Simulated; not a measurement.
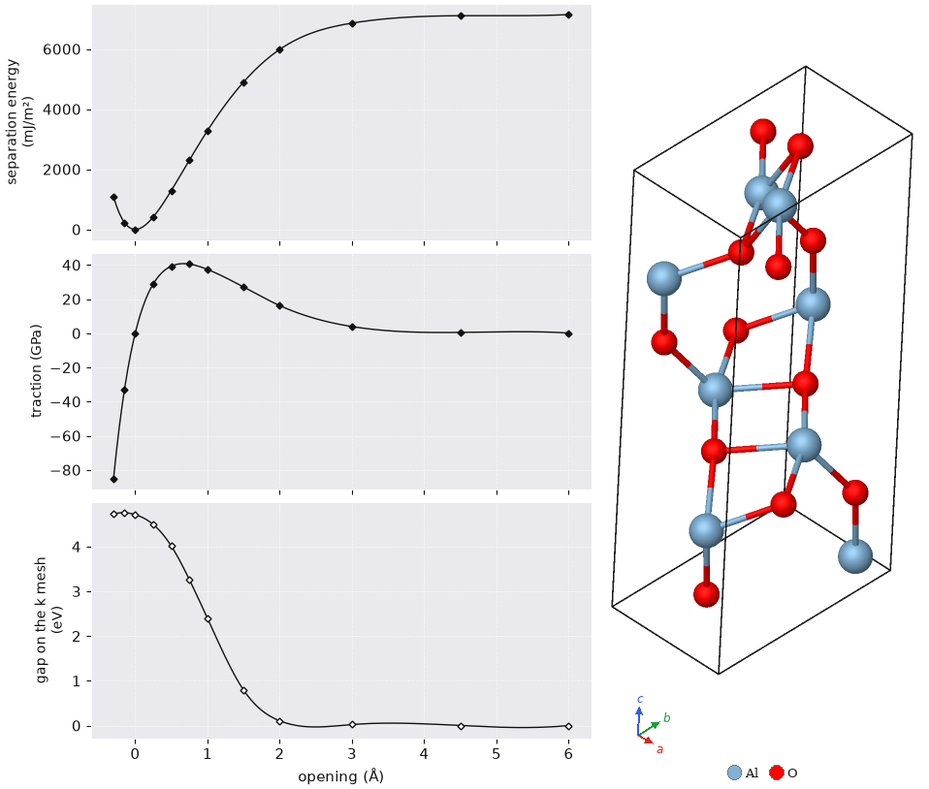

The picture above shows the separation energy, traction and gap on the k mesh against opening for Al₂O₃, space group C2/c (No. 15). The cell is drawn beside the plot.

The given structure:
```yaml
crystal:
  lattice:
    - [-4.33002, -2.84511, -0.03070]
    - [2.10523, 0.00000, -4.58901]
    - [4.33002, -8.53534, 0.03070]
  atoms:
    - { symbol: Al, position: [0.70673, 0.41937, 0.92830] }
    - { symbol: Al, position: [0.20673, 0.41937, 0.42830] }
    - { symbol: Al, position: [0.79327, 0.58063, 0.35500] }
    - { symbol: Al, position: [0.29327, 0.58063, 0.85500] }
    - { symbol: Al, position: [0.79839, 0.91937, 0.01996] }
    - { symbol: Al, position: [0.29839, 0.91937, 0.51996] }
    - { symbol: Al, position: [0.70161, 0.08063, 0.26334] }
    - { symbol: Al, position: [0.20161, 0.08063, 0.76334] }
    - { symbol: O, position: [0.51650, 0.65064, 0.98003] }
    - { symbol: O, position: [0.01650, 0.65064, 0.48003] }
    - { symbol: O, position: [0.02120, 0.75000, 0.91285] }
    - { symbol: O, position: [0.52120, 0.75000, 0.41285] }
    - { symbol: O, position: [0.87432, 0.84936, 0.19409] }
    - { symbol: O, position: [0.37432, 0.84936, 0.69409] }
    - { symbol: O, position: [0.98350, 0.34936, 0.30327] }
    - { symbol: O, position: [0.48350, 0.34936, 0.80327] }
    - { symbol: O, position: [0.47880, 0.25000, 0.37045] }
    - { symbol: O, position: [0.97880, 0.25000, 0.87045] }
    - { symbol: O, position: [0.62568, 0.15064, 0.08921] }
    - { symbol: O, position: [0.12568, 0.15064, 0.58921] }
```

Computed with an electronic-structure code: rigid opening of a crystal across a plane by lengthening cell vector c along the normal, one cut a cell, unrelaxed, by plane-wave density functional theory with PAW datasets, free energies less that of the undisturbed cell; scalar-relativistic. Level: LDA, no spin polarisation.

```tsv
setting	value
wave cutoff	420 eV
k mesh	5×5×3
occupations	Gaussian
smearing width	0.05 eV
k shift	(0, 0, 0) (mesh steps)
start	relaxed
height of the cut	0 (fraction of cell vector c)
```

**What work of separation does the curve reach?**

The energy levels off at about 7140 mJ/m², the work of separating the two rigid halves, or 3570 mJ/m² for each new face on average.

**Is the starting structure at a minimum along this coordinate?**

Yes: the energy rises on both sides of the starting structure, which is therefore a minimum along this path.

Limits of the calculation: gap closes along the scan on a mesh chosen for the insulator; odd k mesh can miss points on the zone edge.

The computed values:

```tsv
opening (Å)	separation energy (mJ/m²)	traction (GPa)	gap on the k mesh (eV)
-0.30	1089.8	-85	4.728
-0.15	229.7	-33	4.756
0.00	0.0	0	4.714
0.25	415.1	29	4.492
0.50	1294.5	39	4.010
0.75	2304.6	40	3.260
1.00	3283.7	37	2.397
1.50	4902.0	27	0.793
2.00	5985.9	16	0.105
3.00	6860.8	4	0.022
4.50	7106.7	0	0.000
6.00	7144.2	0	0.000
```

Timing: 12 of the runs behind this (LDA single point; inputs of 20 atoms) took 13 to 59 s of wall time each (median 28 s), on 2 threads of virtual AMD Turin (Zen 5). Launch command: `dft run input.yaml --threads 2 --pin off --max-ram 5120MiB --backend cpu --events-out ev --progress --plain --runs-dir out`. The hosts were shared with other jobs. The program was a development build.
